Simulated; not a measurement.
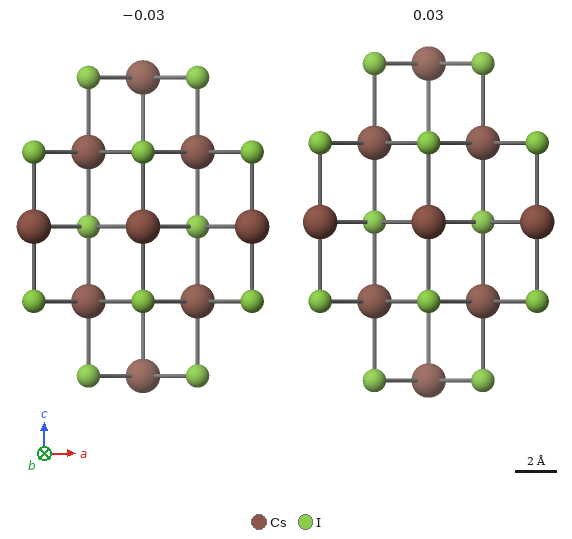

Crystalline CsI (set up in Fm-3m), under uniaxial strain along c (a, b relaxed, atoms fixed by symmetry), with energies (extrapolated to zero smearing) counted from the relaxed crystal, which is the row at zero; the cubic crystal is set up in a tetragonal cell with a = a(cubic)/√2 and c = a(cubic). The picture shows the first and the last member. The picture is a ball-and-stick view of the cell of the calculation, seen along the b axis.

Computed with an electronic-structure code: DFT PBEsol, scalar-relativistic, plane waves, PAW. (plane-wave cutoff 420 eV; k-point mesh 4 × 4 × 4; occupations gaussian; smearing width 0.02 eV; no spin polarisation; force threshold 0.008 eV/Å)

| strain | energy (meV/atom) | a (Å) | c (Å) | band gap (eV) |
| --- | --- | --- | --- | --- |
| −0.03 | 4.54 | 5.417 | 7.408 | 3.91 |
| −0.02 | 1.92 | 5.412 | 7.485 | 3.91 |
| −0.01 | ? | ? | ? | ? |
| 0.0 | 0.00 | 5.401 | 7.638 | 3.91 |
| 0.01 | 0.39 | 5.397 | 7.714 | 3.89 |
| 0.02 | 1.50 | 5.392 | 7.790 | 3.87 |
| 0.03 | 3.22 | 5.386 | 7.867 | 3.85 |

Question: One row is withheld. What does the calculation give there?

Answer: A parabola through three neighbouring rows (−0.03, −0.02, 0.0) gives, with Lagrange weights, (−0.3333)(4.54) + (1.0000)(1.92) + (0.3333)(0.00) = 0.41 meV/atom. The calculation gives 0.47 meV/atom (a = 5.407 Å, c = 7.561 Å). The estimate is 0.06 meV/atom too low. For the gap a parabola through the rows −0.03, −0.02, 0.0 gives 3.91 eV, and the calculation 3.91 eV (semilocal gaps, lower than measured ones as a rule). From the first member to the last: Cs–I 3.704 → 3.933 Å, Cs–I 3.831 → 3.809 Å.

The whole series:

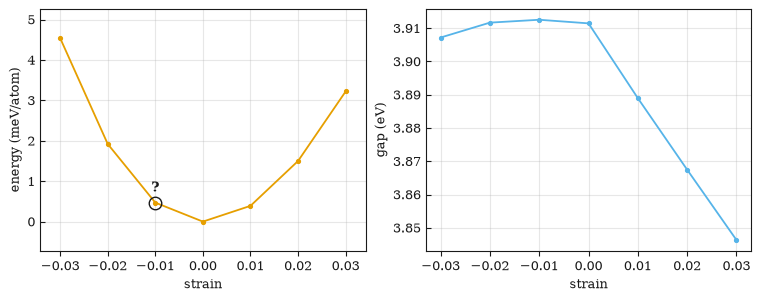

Wall time of the runs with 4 atoms in the input, where recorded: PBEsol single point, 5.9 s; PBEsol cell relaxation (6 runs), 36 to 38 s each. They ran on one thread (processor not recorded). Launch command of the longest: `dft run input.yaml --threads 1 --pin off --max-ram 1331MiB --backend cpu --events-out ev --progress --plain --runs-dir out`. The times give a sense of scale, and aren't a controlled comparison. The program was a development build.
